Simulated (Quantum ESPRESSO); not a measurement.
## Energy of HfO₂ along an even scaling of the cell

System: HfO₂ (Pnma, 12 atoms in the cell).
Method: Kohn-Sham DFT of a periodic cell, PBE, SSSP 1.3 efficiency PBE, no spin polarisation (Quantum ESPRESSO 7.5).

The 7 runs differ only in the geometry, by an even scaling of the cell at fixed fractional positions. The structure derives from a Materials Project entry.

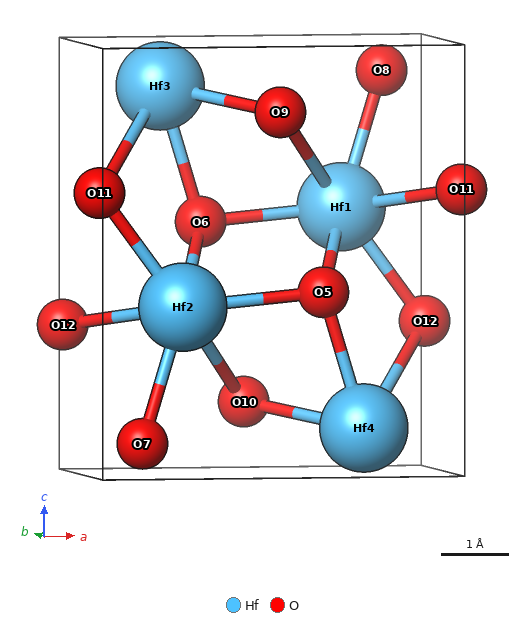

Figure 1. The structure of run 4 (ball-and-stick view of the cell of the calculation, seen at an oblique angle; atoms are numbered from 1 in the order of the input).

## Input of run 4
```
&CONTROL
  calculation = 'scf'
  prefix = 'pwscf'
  outdir = './tmp'
  pseudo_dir = './pseudo'
  tprnfor = .true.
  tstress = .true.
  disk_io = 'low'
/
&SYSTEM
  ibrav = 0
  celldm(1) = 8
  nat = 12
  ntyp = 2
  ecutwfc = 60
  ecutrho = 440
  nbnd = 62
  occupations = 'smearing'
  smearing = 'fd'
  degauss = 0.00367493
/
&ELECTRONS
  conv_thr = 2.4d-09
  electron_maxstep = 120
  mixing_beta = 0.5
/
ATOMIC_SPECIES
Hf   178.4900 Hf-sp.oncvpsp.upf
O     15.9990 O.pbe-n-kjpaw_psl.0.1.UPF
CELL_PARAMETERS alat
  1.3125080987800   0.0000000000000   0.0000000000000
  0.0000000000000   0.7874481674843   0.0000000000000
  0.0000000000000   0.0000000000000   1.5365823740075
ATOMIC_POSITIONS crystal
Hf     0.7486820000    0.7500000000    0.6078710000
Hf     0.2513180000    0.2500000000    0.3921290000
Hf     0.2486820000    0.7500000000    0.8921290000
Hf     0.7513180000    0.2500000000    0.1078710000
O      0.6394990000    0.2500000000    0.4234000000
O      0.3605010000    0.7500000000    0.5766000000
O      0.1394990000    0.2500000000    0.0766000000
O      0.8605010000    0.7500000000    0.9234000000
O      0.5207940000    0.2500000000    0.8414530000
O      0.4792060000    0.7500000000    0.1585470000
O      0.0207940000    0.2500000000    0.6585470000
O      0.9792060000    0.7500000000    0.3414530000
K_POINTS automatic
5 8 4 0 0 0
```

## File pp_density.in of run 4
```
&INPUTPP
  prefix = 'pwscf'
  outdir = './tmp'
  filplot = 'density.dat'
  plot_num = 0
/
&PLOT
  nfile = 1
  filepp(1) = 'density.dat'
  iflag = 3
  output_format = 6
  fileout = 'density.cube'
/
```

## File pp_potential.in of run 4
```
&INPUTPP
  prefix = 'pwscf'
  outdir = './tmp'
  filplot = 'potential.dat'
  plot_num = 11
/
&PLOT
  nfile = 1
  filepp(1) = 'potential.dat'
  iflag = 3
  output_format = 6
  fileout = 'potential.cube'
/
```

Command:
```bash
OMP_NUM_THREADS=1 mpirun -n 2 pw.x -nk 2 -in pw.in > pw.out
OMP_NUM_THREADS=1 mpirun -n 1 pp.x -in pp_density.in > pp_density.out
OMP_NUM_THREADS=1 mpirun -n 1 pp.x -in pp_potential.in > pp_potential.out
```

Lattice vectors (Å) and fractional positions of run 4:
```
   5.556395    0.000000    0.000000
   0.000000    3.333597    0.000000
   0.000000    0.000000    6.504995
Hf  0.748682  0.750000  0.607871
Hf  0.251318  0.250000  0.392129
Hf  0.248682  0.750000  0.892129
Hf  0.751318  0.250000  0.107871
O   0.639499  0.250000  0.423400
O   0.360501  0.750000  0.576600
O   0.139499  0.250000  0.076600
O   0.860501  0.750000  0.923400
O   0.520794  0.250000  0.841453
O   0.479206  0.750000  0.158547
O   0.020794  0.250000  0.658547
O   0.979206  0.750000  0.341453
```

Run 3 has the same physical settings and fractional positions; its lattice vectors (Å) are:
```
   5.519103    0.000000    0.000000
   0.000000    3.311223    0.000000
   0.000000    0.000000    6.461336
```

## Results, with one run withheld

```tsv
run	volume per atom (Å³)	free energy per atom, from the lowest run given (meV)	pressure (GPa)	gap on the mesh (eV)
1	9.438	40.81	20.63	3.57
2	9.639	18.94	13.46	3.53
3	9.840	?	?	?
4	10.041	0.00	1.20	3.44
5	10.242	1.31	−4.02	3.40
6	10.443	8.84	−8.73	3.36
7	10.643	21.99	−12.98	3.31
```

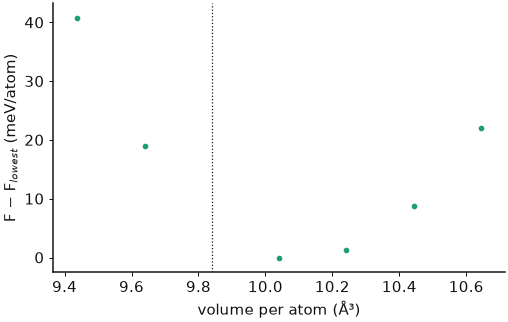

Figure 2. Free energy per atom of the runs given; the dotted line marks run 3.

What should run 3 give?

A cubic polynomial in V^(−2/3) (the Birch–Murnaghan form), fitted to the 6 runs given, misses them by at most 0.02 meV per atom. With x = V^(−2/3) − 0.21460 Å⁻², it reads F = −0.1604 + 498.68 x + 4.1706e+05 x² + 1.8215e+05 x³ (meV per atom). At run 3 it gives 5.63 meV per atom, and the run itself gives 5.63. The slope of the fit gives a pressure −dF/dV of 7.45 GPa there, and the run prints 7.01 GPa. The two needn't agree exactly: the fit is approximate, and the printed stress is taken on a finite basis. The fit has its minimum at 10.101 Å³ per atom, where V d²F/dV² gives 269 GPa. Cell shape and fractional positions are held, so this is the stiffness under even scaling; the relaxed bulk modulus wasn't computed. The gap on the mesh goes, without turning, from 3.57 eV in run 1 to 3.31 eV in run 7; run 3 has 3.49 eV. These are gaps of this functional on this mesh, which can miss the band edges; they aren't the measured gap.

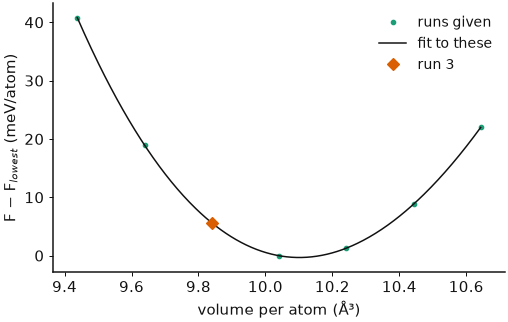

Figure 3. The fit and the withheld run.

## Some lines of the output (run 3)
```
[...]
     total energy              =    -786.45759611 Ry
     total energy              =    -786.45761601 Ry
     total energy              =    -786.45815062 Ry
     total energy              =    -786.45820450 Ry
     total energy              =    -786.45823380 Ry
     total energy              =    -786.45823463 Ry
     total energy              =    -786.45823475 Ry
     total energy              =    -786.45823487 Ry
     total energy              =    -786.45823488 Ry
     the Fermi energy is    15.9803 ev
!    total energy              =    -786.45823488 Ry
     The total energy is F=E-TS. E is the sum of the following terms:
     Computing stress (Cartesian axis) and pressure
          total   stress  (Ry/bohr**3)                   (kbar)     P=       70.09
```

Notes: Spin–orbit coupling is left out, which matters for Hf.

Time and hardware: 7 timed runs behind this (PBE single point; inputs of 12 atoms) took 3.8 to 4.4 min of wall time each (median 4.1 min), on 2 MPI ranks of Arm Neoverse V2. The hosts were shared, so the times are rough.
